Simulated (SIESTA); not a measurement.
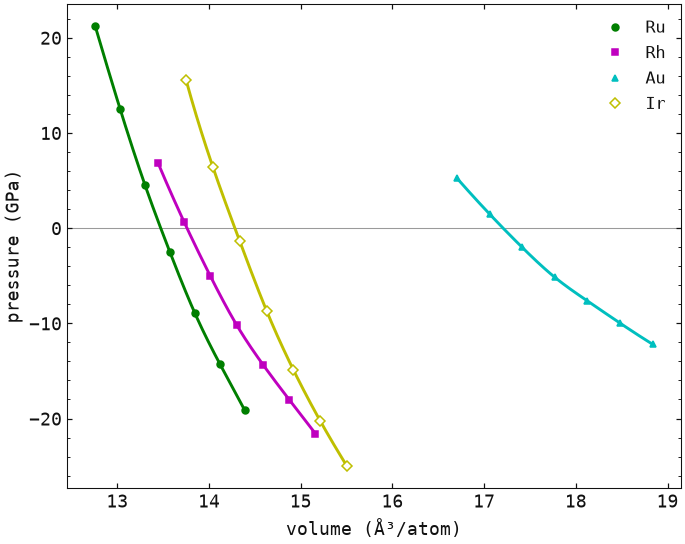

The picture above shows the pressure against volume, with one curve for each element, for Au, Ir, Rh and Ru (all in space group P6_3/mmc (No. 194)).

Computed with SIESTA 5.4.2: DFT in numerical atomic orbitals with pseudopotentials, no spin polarisation; energies at scaled volumes of the given cell, shape and fractions fixed, counted from the fit's minimum, third-order Birch-Murnaghan fit. Level: PBEsol.

- k mesh: 11×11×6
- occupations: Fermi–Dirac
- smearing width: 0.05 eV
- potentials: PseudoDojo 0.4 standard, converted to PSML, two zetas on semicore shells

Settings that differ: Ru: ; Rh: k mesh 11×11×6; Au: ; Ir: k mesh 11×11×6.

Question: Order the curves by fitted equilibrium volume, smallest first.

Answer: Ru 13.471, Rh 13.756, Ir 14.275, Au 17.199 Å³/atom.

Question: Order the curves by fitted bulk modulus, smallest first.

Answer: Au 170.2, Rh 287.5, Ru 343.7, Ir 377.5 GPa.

Question: For Ru: how does the pressure vary with volume?

Answer: It falls from 21.18 GPa at volume 12.76 Å³/atom to −19.12 GPa at 14.39 Å³/atom, and changes sign near 13.48 Å³/atom.

Question: For Rh: how does the pressure vary with volume?

Answer: It falls from 6.85 GPa at volume 13.44 Å³/atom to −21.58 GPa at 15.16 Å³/atom, and changes sign near 13.76 Å³/atom.

Limits of the calculation: mulliken charges mean little with such far-reaching orbitals; potentials made for another functional (Ir); short basis over semicore shells (Au, Ir); spin-orbit coupling left out, heavy elements (Au); valence orbitals made in semicore potential (Ir); the atomic fractions, and in a volume scan the shape, are frozen while scaling, which makes layered, chain and framework solids too stiff.

Timing: 4 timed runs behind this (PBEsol equation of state; inputs of 2 atoms) took 3.3 to 20 min of wall time each, on one thread of various AMD EPYC, Arm Neoverse and Intel Xeon processors. The hosts were shared, so the times are rough.
